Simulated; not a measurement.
Consider MgTe.

The calculation's input:

```
crystal:
  lattice:
    - [4.57686981873, 0.0, 0.0]
    - [-2.28843490936, 3.96368553283, 0.0]
    - [0.0, 0.0, 7.45365418463]
  atoms:
    - { symbol: Mg, position: [0.333333333333, 0.666666666667, 0.004383194904] }
    - { symbol: Mg, position: [0.666666666667, 0.333333333333, 0.504383194904] }
    - { symbol: Te, position: [0.333333333333, 0.666666666667, 0.380616805096] }
    - { symbol: Te, position: [0.666666666667, 0.333333333333, 0.880616805096] }
kpoints:
  mp_grid: { grid: [6, 6, 4] }
scf:
  occupations: { method: fixed }
hamiltonian:
  xc: r2scan
  pseudopotentials: { kind: paw }
relax:
  f_tol: 0.002
  max_steps: 80
  cell: { p_target: -2 }
output:
  forces: true
  stress: true
  write_density: true
  write_potential: true
  elf: true
  volumetric_format: npy
```

Command:

```sh
dft run input.yaml --threads 1 --pin off --max-ram 3072MiB --backend cpu --events-out ev --progress --plain --runs-dir out
```

Below, planes, directions and counts refer to the conventional cell (a = 4.67 Å, b = 4.67 Å, c = 7.61 Å, α = 90.00°, β = 90.00°, γ = 120.00°).

The fields are those of the relaxed geometry.

Space group P6₃mc.

Level of theory: DFT, r2SCAN, PAW with the program's default frozen-core files, scalar-relativistic; relaxation of cell and atoms.

Question: Predict the valence pseudo-density and electron localisation function between the atoms.

Answer: Mg–Te (2.86 Å): ρ is about 0.29 e/Å³ halfway; the ELF peaks at about 0.85 in the valence shell of Te, 1.5 Å from its nucleus, and is about 0.85 at the midpoint.

Question: Metal or insulator at this level of theory?

Answer: It is gapped, with a Kohn–Sham gap of 2.9 eV on the k-point mesh (the band edges may lie off the mesh, which would make the gap smaller).

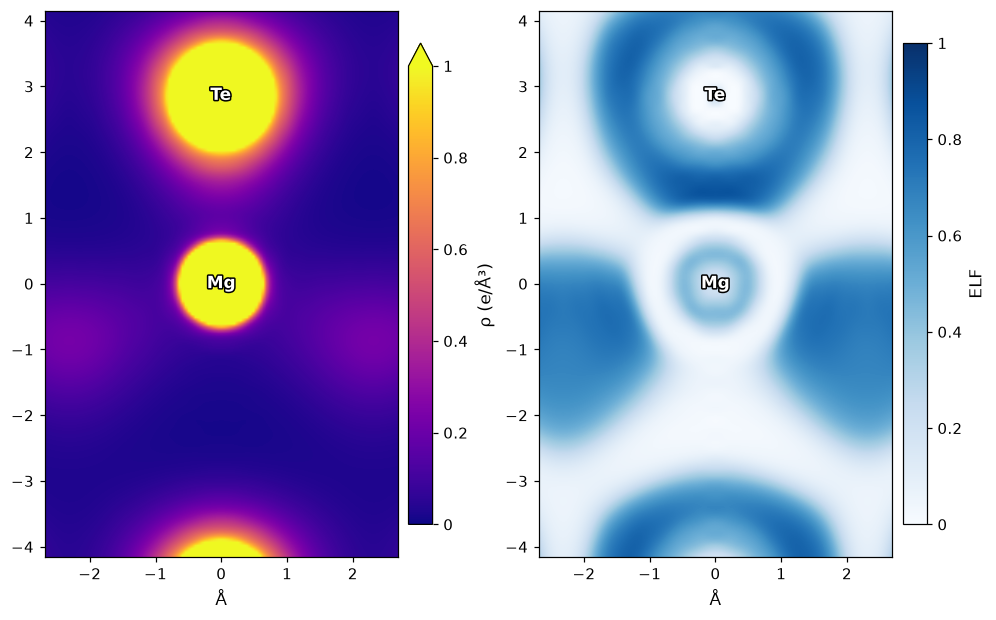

Computed valence pseudo-density and electron localisation function on the (010) plane of the conventional cell, in this order. 

Cost: the r2SCAN relaxation behind this (4 atoms in its input) took 76 s on one thread of Arm Neoverse V2, with a peak memory of 0.67 GiB. The host was shared, so the time is rough. The program was a development build.
